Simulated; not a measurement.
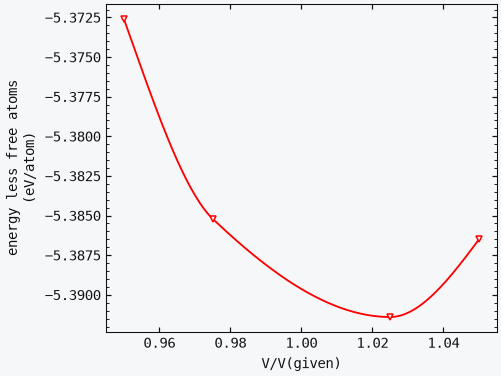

The plot gives the computed energy less free atoms against V/V(given).

Calculation: periodic Kohn-Sham DFT of a crystal at fixed atoms, scaled to the stated factor times the given cell; pressure positive in compression, energy less spherical unpolarised free atoms. Level: PBE.

For which of these solids was it computed?
A. RbLaS₂, R-3m (No. 166), 30.5 Å³/atom
B. SnO, P4/nmm (No. 129), 17.5 Å³/atom
C. SrGaSiH, P3m1 (No. 156), 19.0 Å³/atom

A, RbLaS₂: energy less free atoms from −5.3914 eV/atom to −5.3726 eV/atom. The others give: SrGaSiH, energy less free atoms from −3.7420 eV/atom to −3.7347 eV/atom; SnO, energy less free atoms from −5.6766 eV/atom to −5.6392 eV/atom.

For RbLaS₂, limits of the calculation: no spin-orbit coupling on heavy atoms; the atomic fractions, and in a volume scan the shape, are frozen while scaling, which makes layered, chain and framework solids too stiff.

For SnO, limits of the calculation: small gap, it may come from the mesh; the volumes run don't bracket the minimum of the energy, so any equilibrium value is extrapolated; the atomic fractions, and in a volume scan the shape, are frozen while scaling, which makes layered, chain and framework solids too stiff.

For SrGaSiH, limits of the calculation: the atomic fractions, and in a volume scan the shape, are frozen while scaling, which makes layered, chain and framework solids too stiff.

Run times: 12 timed runs behind this (inputs of 4 atoms) took 36 to 76 s of wall time each (median 53 s), on one thread of Intel Xeon at 2.7 GHz. Launch command: `dft run input.yaml --threads 1 --pin off --max-ram 4096MiB --backend cpu --events-out ev --progress --plain --runs-dir out`. The hosts were shared, and the program was a development build.
